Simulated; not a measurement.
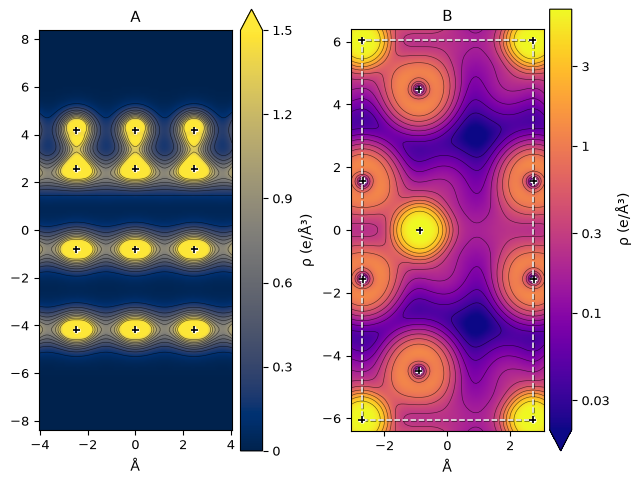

The valence pseudo-density of 2 systems, each on a plane through atoms (crosses mark nuclei in the plane).

Level of theory: DFT PBE+D3(BJ), scalar-relativistic, plane waves, PAW.

System 1: C (slab), the (11̄0) plane of the calculation cell, a cut from vacuum to vacuum. 

```
C
1.0
     2.46498    0.00000    0.00000
    -1.23249    2.13474    0.00000
     0.00000    0.00000   25.73843
C
7
Direct
  0.00000 0.00000 0.33025
  0.33333 0.66667 0.33025
  0.00000 0.00000 0.46112
  0.66667 0.33333 0.46119
  0.00000 0.00000 0.59203
  0.33333 0.66667 0.58380
  0.00000 0.00000 0.65463
```

System 2: MoS₂, the (100) plane of the conventional cell. Space group C2/c; a cell that goes back to a database of computed crystals (as listed there, or changed since), not necessarily the ambient phase; computed without spin polarisation.

```
Mo S
1.0
    -3.14924    0.00000    0.00000
     0.00000   -5.45464    0.00000
     0.36277    0.00000   12.09248
Mo S
4 8
Direct
  0.50000 0.83072 0.25000
  0.00000 0.33072 0.25000
  0.00000 0.66928 0.75000
  0.50000 0.16928 0.75000
  0.01396 0.66405 0.37947
  0.51396 0.16405 0.37947
  0.51396 0.83595 0.87947
  0.01396 0.33595 0.87947
  0.98604 0.66405 0.12053
  0.48604 0.16405 0.12053
  0.48604 0.83595 0.62053
  0.98604 0.33595 0.62053
```

### Which map belongs to which system?

Panel A is system 1, C: the plane holds C. C–C (1.61 Å): ρ at the midpoint is about 1.3 e/Å³. Panel B is system 2, MoS₂: the plane holds Mo and S. Mo–S (2.40 Å): ρ at the midpoint is about 0.61 e/Å³.

Of two timed runs behind this (PBE+D3(BJ) relaxation; inputs of 6 to 7 atoms), the shorter needed 65 s of wall time and the longer 2.9 min, on one thread of Arm Neoverse V2 or Intel Xeon Platinum 8488C (Sapphire Rapids). Launch command: `dft run input.yaml --threads 1 --pin off --max-ram 2560MiB --backend cpu --events-out ev --progress --plain --runs-dir out`. The hosts were shared with other jobs. The program was a development build.
